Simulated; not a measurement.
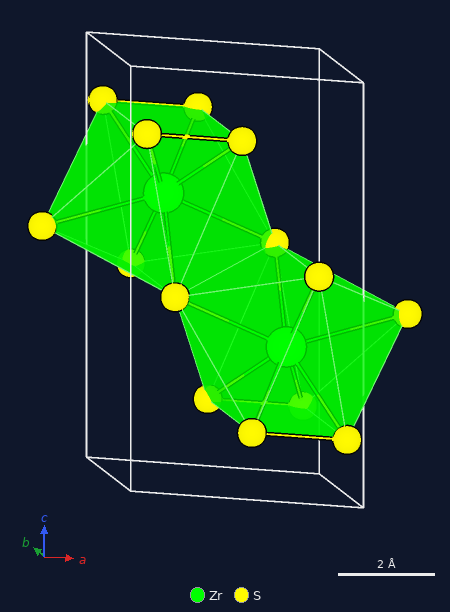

This is solid ZrS$_{3}$ (set up in P2_1/m). Style: polyhedral. Shown: the cell of the calculation, slightly off an axis.

Computed with an electronic-structure code, DFT PBEsol, scalar-relativistic, plane waves, PAW. Settings: plane-wave cutoff 420 eV; k-point mesh 6 × 8 × 4; occupations gaussian; smearing width 0.02 eV; no spin polarisation.

Change: Biaxial strain in the a–b plane, −1.0 %, is applied. The c axis and the atoms are relaxed.

Predict the response.

Answer. Energy change: +1.9 meV per atom. The pressure goes from 0.0 to 1.0 GPa. The principal stresses (compression positive) are 1.7 GPa along b, 1.3 GPa along a, none along the third axis. The volume changes by −1.5 %, with a 5.080 → 5.029 Å (−1.0 %), b 3.602 → 3.566 Å (−1.0 %), c 9.090 → 9.136 Å (+0.5 %). The largest moves relative to the cell, 0.016 Å, are those of S atoms. Largest moves by element: S 0.016 Å, Zr 0.006 Å. Some distances before and after: S–Zr 2.689 → 2.670 Å, S–Zr 2.595 → 2.589 Å. The space group stays P2_1/m (No. 11).

Limits of the set-up: without a dispersion correction the spacing of layers or molecules that only dispersion holds together is unreliable.

Wall time of the runs with 8 atoms in the input, where recorded: PBEsol single point, 12 s on 2 threads of Arm Neoverse V2; PBEsol cell relaxation, 37 s on 2 threads of Intel Xeon 6975P-C (Granite Rapids). The times give a sense of scale, and aren't a controlled comparison. The hosts were shared with other jobs. The program was a development build.
